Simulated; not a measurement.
**Cu: geometry relaxation (part 3 of 3)**

Cu (slab, 16 atoms in the cell); DFT PBE, scalar-relativistic, plane waves, PAW, no spin polarisation; cutoff 420 eV, 6×6×1 k-mesh, Gaussian smearing of 0.1 eV. The structure derives from an entry of the Crystallography Open Database. The input holds or restrains some coordinates.

Geometry of the input (Å; fractional positions):
```
5.1332  0.0000  0.0000
-2.5666  4.4455  0.0000
0.0000  0.0000  23.2869
Cu 0.3333  0.1667  0.3650
Cu 0.3333  0.6667  0.3650
Cu 0.8333  0.1667  0.3650
Cu 0.8333  0.6667  0.3650
Cu 0.6667  0.3333  0.4550
Cu 0.6667  0.8333  0.4550
Cu 0.1667  0.3333  0.4550
Cu 0.1667  0.8333  0.4550
Cu -0.0000  0.5000  0.5450
Cu 0.0000  0.0000  0.5450
Cu 0.5000  0.5000  0.5450
Cu 0.5000  0.0000  0.5450
Cu 0.3333  0.6667  0.6350
Cu 0.3333  0.1667  0.6350
Cu 0.8333  0.6667  0.6350
Cu 0.8333  0.1667  0.6350
```

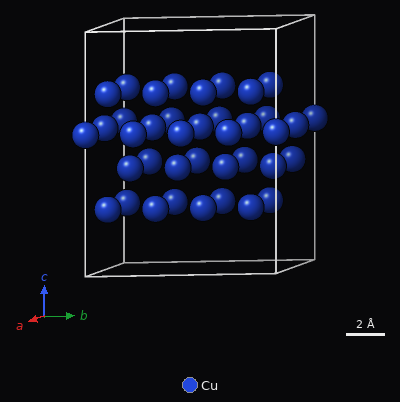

The geometry at step 2 of the log (spheres-only view of the 1 × 2 repeat of the cell, with the vacuum cut short, seen slightly off an axis).

## Output, continued
```
  k-point 2: bands = ["-109.5741", "-109.5694", "-109.5670", "-109.5670", "-109.5600", "-109.5561", "-109.5542", "-109.5542", "-109.3459", "-109.3416", "-109.3395", "-109.3395", "-109.3311", "-109.3268", "-109.3247", "-109.3247", "-66.9861", "-66.9776", "-66.9752", "-66.9752", "-66.9712", "-66.9712", "-66.9632", "-66.9461", "-66.9461", "-66.9394", "-66.9366", "-66.9358", "-66.9358", "-66.9287", "-66.9247", "-66.9247", "-66.9147", "-66.9146", "-66.9123", "-66.9123", "-66.9038", "-66.9033", "-66.8979", "-66.8888",
      "-66.7786", "-66.7786", "-66.7692", "-66.7662", "-66.7662", "-66.7567", "-66.7410", "-66.7410", "-66.7310", "-66.7284", "-66.7284", "-66.7264", "-66.7184", "-66.7166", "-66.7138", "-66.7040", "-66.6628", "-66.6591", "-66.6572", "-66.6572", "-66.6443", "-66.6403", "-66.6384", "-66.6384", "-5.0887", "-3.8385", "-2.9349", "-2.2672", "-2.1452", "-1.6823", "-1.6823", "-1.5744", "-1.4648", "-1.4648", "-1.4297", "-1.1496", "-1.1496", "-1.1053", "-1.0370", "-1.0370",
      "-0.8911", "-0.7977", "-0.7977", "-0.6273", "-0.6273", "-0.6092", "-0.4191", "-0.4191", "-0.4140", "-0.2814", "-0.2574", "-0.2086", "-0.1503", "-0.1503", "-0.0970", "-0.0421", "-0.0421", "0.0736", "0.1031", "0.1265", "0.1326", "0.1712", "0.1712", "0.2005", "0.2443", "0.2867", "0.2867", "0.3213", "0.3235", "0.3435", "0.4918", "0.4918", "0.5008", "0.5733", "0.5733", "0.5829", "0.5836", "0.6058", "0.6209", "0.6975",
      "0.6975", "0.7183", "0.7676", "0.7892", "0.9179", "0.9495", "0.9665", "0.9665", "0.9872", "1.0584", "1.0584", "1.0805", "1.1133", "1.1133", "1.1271", "1.2100", "1.2415", "1.2444", "1.2651", "1.2987", "1.3199", "1.3199", "1.4150", "1.4248", "1.4248", "1.4467", "1.4894", "1.5090", "1.5090", "2.5931", "2.8155", "2.8155", "2.9187", "3.4175", "3.4175", "4.4176", "4.7957", "4.7957", "4.9450", "6.6700",
      "6.6700", "7.4345", "7.8953", "8.0477", "8.0477", "8.2301", "8.9341", "8.9341", "9.2162", "9.4591", "9.7137", "9.8996", "9.8996", "10.3006", "10.8133", "11.0235", "11.0235", "11.2360", "11.3868", "11.4391", "11.7356", "12.0327", "12.0546"]
  k-point 6: bands = ["-109.5706", "-109.5706", "-109.5706", "-109.5658", "-109.5571", "-109.5571", "-109.5571", "-109.5532", "-109.3427", "-109.3427", "-109.3427", "-109.3384", "-109.3279", "-109.3279", "-109.3279", "-109.3236", "-66.9787", "-66.9787", "-66.9787", "-66.9680", "-66.9639", "-66.9570", "-66.9512", "-66.9512", "-66.9512", "-66.9369", "-66.9327", "-66.9327", "-66.9327", "-66.9314", "-66.9301", "-66.9240", "-66.9240", "-66.9240", "-66.9129", "-66.9129", "-66.9129", "-66.8999", "-66.8999", "-66.8999",
      "-66.7663", "-66.7655", "-66.7561", "-66.7561", "-66.7561", "-66.7537", "-66.7530", "-66.7436", "-66.7436", "-66.7436", "-66.7276", "-66.7276", "-66.7276", "-66.7149", "-66.7149", "-66.7149", "-66.6600", "-66.6600", "-66.6600", "-66.6562", "-66.6413", "-66.6413", "-66.6413", "-66.6374", "-3.5278", "-3.5278", "-3.5278", "-2.4840", "-2.4840", "-2.4840", "-1.3664", "-1.3664", "-1.3664", "-0.9704", "-0.9482", "-0.9213", "-0.8900", "-0.8900", "-0.8900", "-0.8319",
      "-0.7785", "-0.6849", "-0.6521", "-0.6521", "-0.6521", "-0.5409", "-0.5127", "-0.5127", "-0.5127", "-0.4400", "-0.4400", "-0.4400", "-0.1781", "-0.1781", "-0.1781", "-0.1561", "-0.1446", "-0.1068", "-0.1068", "-0.1068", "-0.0768", "-0.0768", "-0.0768", "0.0653", "0.0653", "0.0653", "0.2089", "0.2198", "0.2584", "0.2729", "0.3649", "0.3649", "0.3649", "0.4234", "0.4234", "0.4234", "0.6107", "0.6107", "0.6107", "0.6798",
      "0.6798", "0.6798", "0.7237", "0.8437", "0.8437", "0.8437", "0.8651", "0.8769", "1.0515", "1.0515", "1.0515", "1.1402", "1.1402", "1.1402", "1.2049", "1.2169", "1.2169", "1.2169", "1.3217", "1.3217", "1.3217", "1.3222", "1.3228", "1.3235", "1.3328", "1.3328", "1.3328", "1.3644", "1.3644", "1.3644", "2.3146", "2.3146", "2.3146", "4.3831", "4.3831", "4.3831", "6.3178", "6.5569", "6.5710", "6.5785",
      "6.5785", "6.5785", "7.3332", "7.3494", "8.0977", "9.1828", "9.2071", "9.3367", "9.3367", "9.3367", "9.9264", "9.9264", "9.9264", "10.3214", "10.8919", "10.8919", "10.8919", "10.9844", "10.9844", "10.9844", "11.1579", "12.5578", "12.5921"]
--- Relaxed structure (3 steps of the walk, 3 accepted, 0 SCFs on fresh bases) ---
  F+E_penalty+E_count = -105999.04301576 eV   max|allowed force component| = 2.872e-3 eV/Å
  atoms:
    - { symbol: Cu, position: [0.3333333333333334, 0.16666666666666666, 0.3650119567000001] }
    - { symbol: Cu, position: [0.33333333333333337, 0.6666666666666667, 0.3650119567000001] }
    - { symbol: Cu, position: [0.8333333333333336, 0.16666666666666666, 0.3650119567000001] }
    - { symbol: Cu, position: [0.8333333333333336, 0.6666666666666667, 0.3650119567000001] }
    - { symbol: Cu, position: [0.6666666666666667, 0.33333333333333337, 0.45500398560000005] }
    - { symbol: Cu, position: [0.6666666666666667, 0.8333333333333334, 0.45500398560000005] }
    - { symbol: Cu, position: [0.16666666666666669, 0.3333333333333334, 0.45500398560000005] }
    - { symbol: Cu, position: [0.16666666666666666, 0.8333333333333335, 0.45500398560000005] }
    - { symbol: Cu, position: [0.0, 0.5000000000000001, 0.54368082121424] }
    - { symbol: Cu, position: [5.340811801808262e-18, 1.0629140747979975e-17, 0.54368082121424] }
    - { symbol: Cu, position: [0.5, 0.5000000000000001, 0.54368082121424] }
    - { symbol: Cu, position: [0.5000000000000001, 1.0629140748283571e-17, 0.54368082121424] }
    - { symbol: Cu, position: [0.33333333333333337, 0.6666666666666667, 0.632413367749331] }
    - { symbol: Cu, position: [0.3333333333333334, 0.16666666666666666, 0.632413367749331] }
    - { symbol: Cu, position: [0.8333333333333336, 0.6666666666666667, 0.632413367749331] }
    - { symbol: Cu, position: [0.8333333333333336, 0.16666666666666666, 0.632413367749331] }
```

## Trajectory as extended XYZ (Å, eV, eV/Å), 3 frames, from step=1 to step=3
```
16
Lattice="5.1332 0.0000 0.0000 -2.5666 4.4455 0.0000 0.0000 0.0000 23.2869" Properties=species:S:1:pos:R:3:forces:R:3 step=1 energy=-105999.02958
Cu    1.2833    0.7409    8.5000    0.0000   0.0000   0.1050
Cu    0.0000    2.9637    8.5000    0.0000   0.0000   0.1050
Cu    3.8499    0.7409    8.5000    0.0000   0.0000   0.1050
Cu    2.5666    2.9637    8.5000    0.0000   0.0000   0.1050
Cu    2.5666    1.4818   10.5956    0.0000   0.0000   0.0148
Cu    1.2833    3.7046   10.5956    0.0000   0.0000   0.0148
Cu    0.0000    1.4818   10.5956    0.0000   0.0000   0.0148
Cu   -1.2833    3.7046   10.5956    0.0000   0.0000   0.0148
Cu   -1.2833    2.2228   12.6913    0.0000   0.0000  -0.0148
Cu    0.0000    0.0000   12.6913    0.0000   0.0000  -0.0148
Cu    1.2833    2.2228   12.6913    0.0000   0.0000  -0.0148
Cu    2.5666    0.0000   12.6913    0.0000   0.0000  -0.0148
Cu    0.0000    2.9637   14.7869    0.0000   0.0000  -0.1050
Cu    1.2833    0.7409   14.7869    0.0000   0.0000  -0.1050
Cu    2.5666    2.9637   14.7869    0.0000   0.0000  -0.1050
Cu    3.8499    0.7409   14.7869    0.0000   0.0000  -0.1050
16
Lattice="5.1332 0.0000 0.0000 -2.5666 4.4455 0.0000 0.0000 0.0000 23.2869" Properties=species:S:1:pos:R:3:forces:R:3 step=2 energy=-105999.03834
Cu    1.2833    0.7409    8.5000    0.0000   0.0000   0.1033
Cu    0.0000    2.9637    8.5000    0.0000   0.0000   0.1033
Cu    3.8499    0.7409    8.5000    0.0000   0.0000   0.1033
Cu    2.5666    2.9637    8.5000    0.0000   0.0000   0.1033
Cu    2.5666    1.4818   10.5956    0.0000   0.0000  -0.0330
Cu    1.2833    3.7046   10.5956    0.0000   0.0000  -0.0330
Cu    0.0000    1.4818   10.5956    0.0000   0.0000  -0.0330
Cu   -1.2833    3.7046   10.5956    0.0000   0.0000  -0.0330
Cu   -1.2833    2.2228   12.6784    0.0000   0.0000  -0.0055
Cu    0.0000    0.0000   12.6784    0.0000   0.0000  -0.0055
Cu    1.2833    2.2228   12.6784    0.0000   0.0000  -0.0055
Cu    2.5666    0.0000   12.6784    0.0000   0.0000  -0.0055
Cu    0.0000    2.9637   14.7627    0.0000   0.0000  -0.0649
Cu    1.2833    0.7409   14.7627    0.0000   0.0000  -0.0649
Cu    2.5666    2.9637   14.7627    0.0000   0.0000  -0.0649
Cu    3.8499    0.7409   14.7627    0.0000   0.0000  -0.0649
16
Lattice="5.1332 0.0000 0.0000 -2.5666 4.4455 0.0000 0.0000 0.0000 23.2869" Properties=species:S:1:pos:R:3:forces:R:3 step=3 energy=-105999.04302
Cu    1.2833    0.7409    8.5000    0.0000   0.0000   0.1005
Cu    0.0000    2.9637    8.5000    0.0000   0.0000   0.1005
Cu    3.8499    0.7409    8.5000    0.0000   0.0000   0.1005
Cu    2.5666    2.9637    8.5000    0.0000   0.0000   0.1005
Cu    2.5666    1.4818   10.5956    0.0000   0.0000  -0.1037
Cu    1.2833    3.7046   10.5956    0.0000   0.0000  -0.1037
Cu    0.0000    1.4818   10.5956    0.0000   0.0000  -0.1037
Cu   -1.2833    3.7046   10.5956    0.0000   0.0000  -0.1037
Cu   -1.2833    2.2228   12.6606    0.0000   0.0000   0.0003
Cu    0.0000    0.0000   12.6606    0.0000   0.0000   0.0003
Cu    1.2833    2.2228   12.6606    0.0000   0.0000   0.0003
Cu    2.5666    0.0000   12.6606    0.0000   0.0000   0.0003
Cu    0.0000    2.9637   14.7270    0.0000   0.0000   0.0029
Cu    1.2833    0.7409   14.7270    0.0000   0.0000   0.0029
Cu    2.5666    2.9637   14.7270    0.0000   0.0000   0.0029
Cu    3.8499    0.7409   14.7270    0.0000   0.0000   0.0029
```

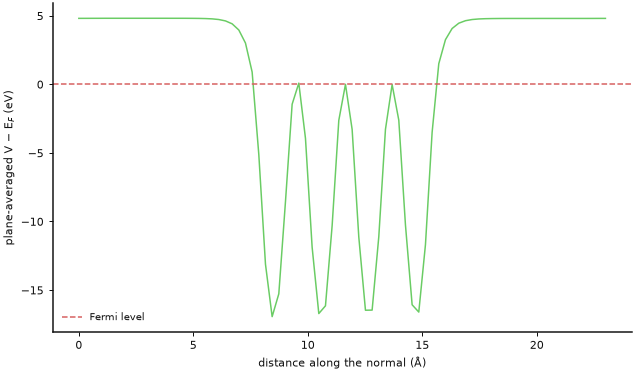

Plane average of the electrostatic potential energy of an electron across the cell, from the Fermi level. The vacuum level lies 4.80 eV above the Fermi level.

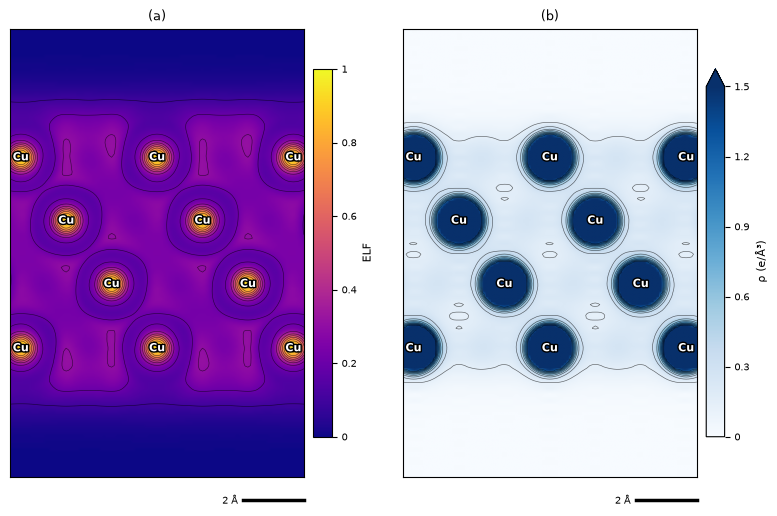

(a) ELF; (b) valence electron density on the (110) plane of the calculation cell, a cut from vacuum to vacuum. The section cuts through Cu sites. Cu–Cu (2.57 Å): ρ at the midpoint is about 0.26 e/Å³; the ELF is about 0.20 at the midpoint (no localised pair between them). The density dies away to nearly zero in the vacuum. The strong features right at Cu lie inside the PAW spheres (semicore, d or f shells) and say nothing about bonding. In a PAW calculation such maps are meaningful between the atoms, not at the nuclei.

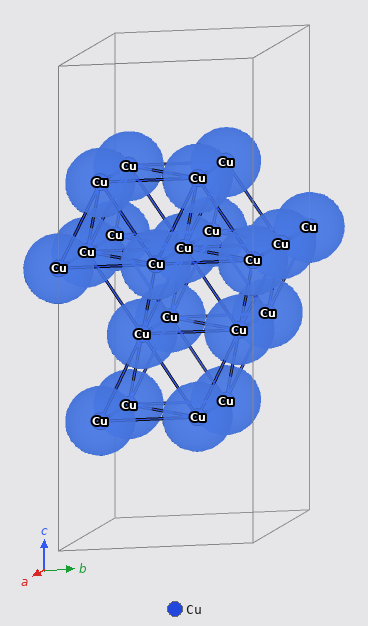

Isosurface of the valence charge density (pseudo) at 0.6 e/Å³ (blue), seen slightly off an axis. Sticks mark near contacts. At this value the density breaks into separate islands; it holds about 85 % of the electrons treated as valence (semicore included). It is pinched off along the Cu–Cu (2.54 Å) contacts. On the grid the lowest density along these lines, outside the cores, is 0.28 e/Å³ (Cu–Cu, 2.54 Å).

Cost: a run of the PBE relaxation behind this (16 atoms in its input) took 2.2 min on 4 threads of Arm Neoverse N1, with a peak memory of 2.2 GiB. Launch command: `dft run input.yaml --threads 4 --pin off --max-ram 10240MiB --backend cpu --events-out ev --progress --plain --runs-dir out`. The host was shared with other jobs. The program was a development build.
